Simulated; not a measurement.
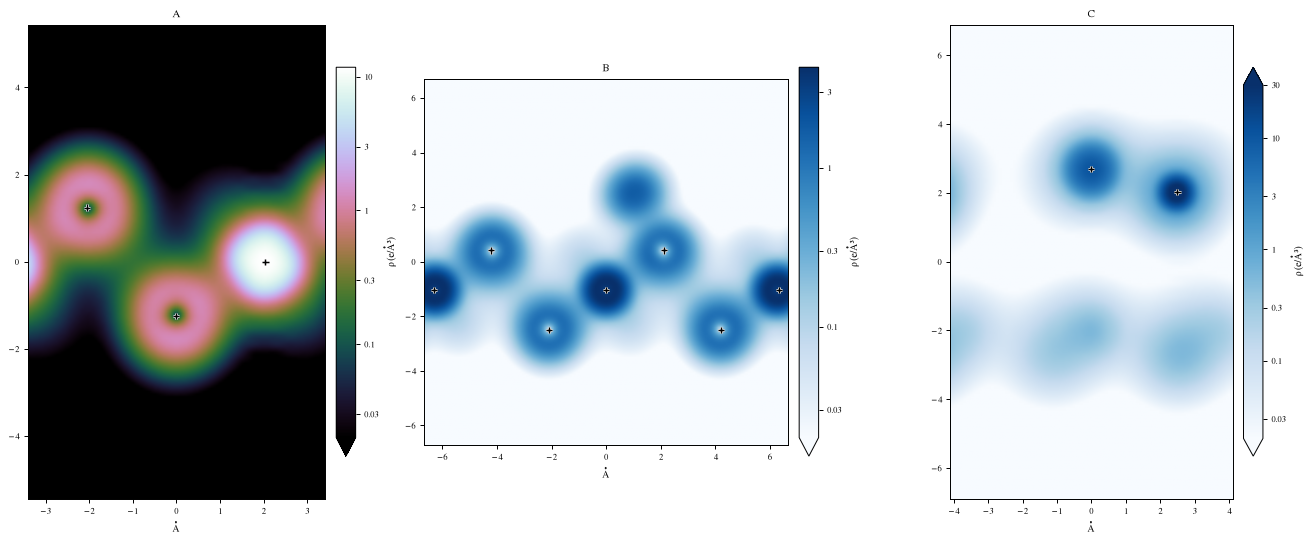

The valence charge density (pseudo) of 3 systems, each on a plane through atoms (crosses mark nuclei in the plane).

These are results of DFT PBE+D3(BJ), scalar-relativistic, plane waves, PAW, not measurements.

System 1: InAs (slab), the (110) plane of the calculation cell, a cut from vacuum to vacuum. A point of a scan over the structure, not its minimum; PAW files of the earlier set (soft_1).

```cif
data_structure
_symmetry_space_group_name_H-M 'P 1'
_symmetry_Int_Tables_number 1
_cell_length_a 4.3354
_cell_length_b 4.3354
_cell_length_c 18.8391
_cell_angle_alpha 90.000
_cell_angle_beta 90.000
_cell_angle_gamma 120.000
_cell_volume 306.65
loop_
_atom_site_label
_atom_site_type_symbol
_atom_site_fract_x
_atom_site_fract_y
_atom_site_fract_z
_atom_site_occupancy
In1 In 0.33333 0.66667 0.27440 1
As1 As 0.66667 0.33333 0.23887 1
In2 In 0.11111 0.44444 0.52492 1
As2 As 0.44444 0.11111 0.48938 1
```

System 2: PtS2 (slab), the (110) plane of the calculation cell, a cut from vacuum to vacuum. PAW files of the earlier set (soft_1).

```
CELL_PARAMETERS angstrom
3.54153 0.00000 0.00000
-1.77076 3.06705 0.00000
0.00000 0.00000 30.82587
ATOMIC_POSITIONS crystal
S 0.66667 0.33333 0.45972
Pt 0.00000 0.00000 0.50000
S 0.33333 0.66667 0.54028
```

System 3: Zr4S8Cl (slab), the (110) plane of the calculation cell, a cut from vacuum to vacuum. A point of a scan over the structure, not its minimum; not relaxed (largest force 0.5 eV/Å); PAW files of the earlier set (soft_1); spin-polarised.

```
Zr S Cl
1.0
     7.29849    0.00000    0.00000
    -3.64924    6.32068    0.00000
     0.00000    0.00000   18.41731
Zr S Cl
4 8 1
Direct
  0.00000 0.00000 0.29639
  0.00000 0.50000 0.29639
  0.50000 0.00000 0.29639
  0.50000 0.50000 0.29639
  0.16667 0.33333 0.37559
  0.16667 0.83333 0.37559
  0.66667 0.33333 0.37559
  0.66667 0.83333 0.37559
  0.33333 0.16667 0.21719
  0.33333 0.66667 0.21719
  0.83333 0.16667 0.21719
  0.83333 0.66667 0.21719
  0.16667 0.50000 0.48932
```

Match each panel to its system.

Panel A is system 2, PtS2: the plane holds S and Pt. Pt–S (2.39 Å): the density is about 0.67 e/Å³ at the midpoint. Panel B is system 3, Zr4S8Cl: the plane holds Zr and S. Zr–S (2.56 Å): ρ is about 0.44 e/Å³ halfway. Panel C is system 1, InAs: the plane holds In and As. In–As (2.59 Å): ρ is about 0.43 e/Å³ halfway.

Wall times: PBE+D3(BJ) cell relaxation (3 atoms), 16 s on one thread of Intel Xeon 6975P-C (Granite Rapids); PBE+D3(BJ) single point (4 atoms), 27 s on one thread of Arm Neoverse V1; PBE+D3(BJ) relaxation (13 atoms), 4.8 min on 4 threads of Arm Neoverse V2. Launch command of the longest: `dft run input.yaml --threads 4 --pin off --max-ram 12288MiB --backend cpu --events-out ev --progress --plain --runs-dir out`. This isn't a like-for-like benchmark. The hosts were shared, so the times are rough. The program was a development build.
